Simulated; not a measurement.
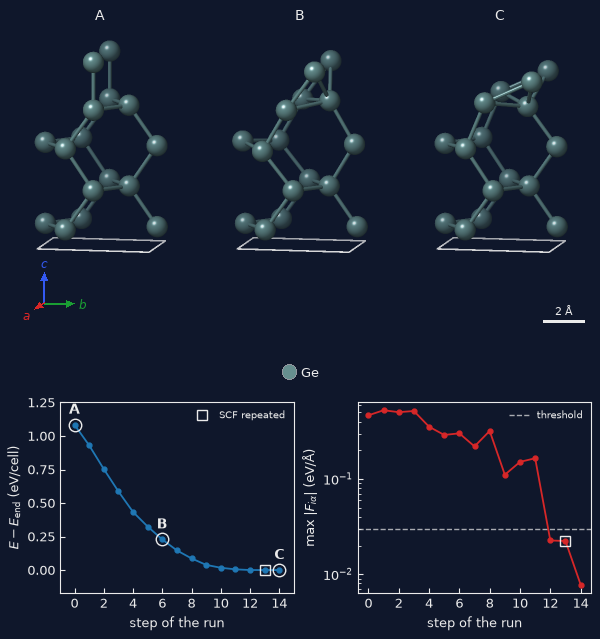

Frames of a constrained relaxation of a slab of composition Ge (cut from the Fd-3m phase), marked on the history of the run. A ball-and-stick model of the cell of the calculation, outlined in the plane, without the vacuum, seen slightly off an axis.

Case: Ge put at a top Ge site. The slab is the (1 1 0) face of Ge with Ge on it. 4 atoms are held fixed.

The calculation used DFT PBEsol, scalar-relativistic, plane waves, PAW. (plane-wave cutoff 420 eV; k-point mesh 7 × 5 × 1; occupations gaussian; smearing width 0.1 eV; no spin polarisation; dipole correction; atoms relaxed in a fixed cell; force threshold 0.03 eV/Å; at most 70 steps)

### What happens along the run?

The largest move is that of a Ge atom, 2.16 Å at 64° to the normal (−c side). The cell stays as it was. Among the contacts that change: Ge–Ge 3.422 → 2.601 Å, Ge–Ge 2.440 → 2.706 Å, Ge–Ge 2.400 → 2.643 Å, Ge–Ge 2.448 → 2.527 Å. Bond angles that change, for instance: Ge–Ge–Ge 90.0° → 58.2°, Ge–Ge–Ge 110.7° → 95.7°, Ge–Ge–Ge 109.9° → 123.3°. After 13 accepted moves (14 points after the start) the energy has fallen by 1.084 eV per cell of the calculation. The largest force component left free by the constraints goes from 0.47 to 0.0078 eV/Å. 1 step only repeated the SCF at the same geometry. From step 0 to 6: a Ge atom moves most (1.17 Å), energy −0.856 eV per cell of the calculation. From step 6 to 14: a Ge atom moves most (1.00 Å), energy −0.228 eV per cell of the calculation.

Limits of the set-up: the periodic images lie only 4.0 Å apart, so the values are limited by the cell's size.

Timing: the PBEsol relaxation behind this (9 atoms in its input) took 7.5 min (wall time) on 2 threads of Arm Neoverse V2, with a peak memory of 1 GiB. The command was `dft run input.yaml --threads 2 --pin off --max-ram 5120MiB --backend cpu --events-out ev --progress --plain --runs-dir out`. The host was shared with other jobs. The program was a development build.
